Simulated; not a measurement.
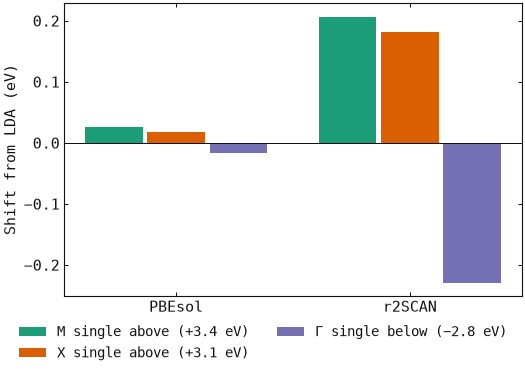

Levels near the Fermi level of Bi, space group C2/m, 2 atoms in the primitive cell (a = 4.69 Å, b = 4.69 Å, c = 3.36 Å, α = 106.21°, β = 106.21°, γ = 83.84°), a metal, by three methods on one cell, as shifts from LDA. Each level is counted from the Fermi level of its run and named by k point, degeneracy (spin aside) and side; the legend gives its LDA energy. In reduced coordinates of the cell that was run, M is (−0.5, 0, 0) and X is (−0.5, 0.5, 0). The cell is at −4 GPa in LDA.

**Which method departs most from LDA, and how?**

r2SCAN: it moves M single above by +0.21 eV, X single above by +0.18 eV and Γ single below by −0.23 eV. At these levels the other method stays within 0.03 eV of LDA.

```csv
method,M single above (eV),X single above (eV),Γ single below (eV)
LDA,3.38,3.12,−2.77
PBEsol,3.41,3.14,−2.78
r2SCAN,3.59,3.31,−2.99
```

Settings. LDA: all-electron LAPW, 6×6×9 k mesh, Fermi-Dirac smearing of 0.05 eV. PBEsol: all-electron LAPW, 6×6×9 k mesh, Fermi-Dirac smearing of 0.05 eV. r2SCAN: all-electron LAPW, 6×6×9 k mesh, Fermi-Dirac smearing of 0.05 eV. No run carries moments or holds spin-orbit coupling.

Spin-orbit coupling is left out, which matters for Bi. This isn't the form of Bi at room conditions, which is rhombohedral. The Fermi levels are those of this mesh and smearing.

Wall-clock times with 2 atoms in the input: PBEsol band structure, 44 s; LDA band structure, 45 s; r2SCAN single point, 55 s. They ran on one thread of Intel Xeon at 2.7 GHz. Launch command: `dft run input.yaml --threads 1 --pin off --max-ram 3072MiB --backend cpu --events-out ev --progress --plain --runs-dir out`. The times give a sense of scale, and aren't a controlled comparison. The hosts were shared, and the program was a development build.
